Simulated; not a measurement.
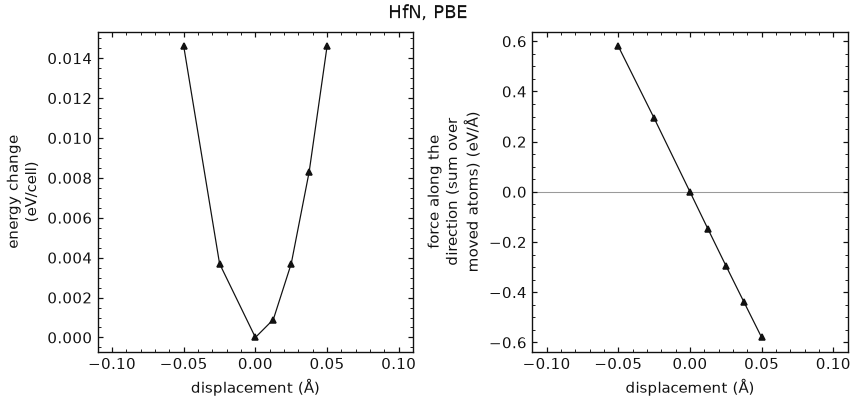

Plotted: energy change and force along the direction (sum over moved atoms) against displacement for HfN, space group F-43m (No. 216).

Structure:
```xyz
2
Lattice="0.0000 2.4548 2.4548 2.4548 0.0000 2.4548 2.4548 2.4548 0.0000" Properties=species:S:1:pos:R:3 pbc="T T T"
Hf    0.0000    0.0000    0.0000
N     3.6822    3.6822    3.6822
```

Computed with an electronic-structure code: all atoms of one element of a crystal moved along a line, all else fixed, by plane-wave density functional theory with PAW datasets, free energies less that of the undisturbed cell; scalar-relativistic. Level: PBE, no spin polarisation.

wave cutoff 420 eV; k mesh 16×16×16; occupations Gaussian; smearing width 0.15 eV; k shift (0, 0, 0) (mesh steps); start as given; moved element Hf; direction (0, 0, 1) (Cartesian unit vector).

The points at displacement −0.075, −0.025, 0.05 and 0.1 follow from computed ones by symmetry.

The points at displacement −0.1000 Å, −0.0750 Å, 0.0625 Å, 0.0750 Å, 0.0875 Å and 0.1000 Å are left out of the plot. What values does the calculation give there?

```csv
displacement (Å),energy change (eV/cell),force along the direction (sum over moved atoms) (eV/Å)
-0.1000,0.0582,1.17
-0.0750,0.0327,0.87
0.0625,0.0228,-0.72
0.0750,0.0327,-0.87
0.0875,0.0445,-1.02
0.1000,0.0582,-1.17
```

Limits of the calculation: no spin polarisation, a magnetic state may lie lower; reference crystal is not relaxed.

Timing: 9 of the runs behind this (PBE single point; inputs of 2 atoms) needed 16 to 74 s of wall time each (median 45 s), on one thread of Intel Xeon at 2.7 GHz. Launch command: `dft run input.yaml --threads 1 --pin off --max-ram 2560MiB --backend cpu --events-out ev --progress --plain --runs-dir out`. The hosts were shared, and the program was a development build.
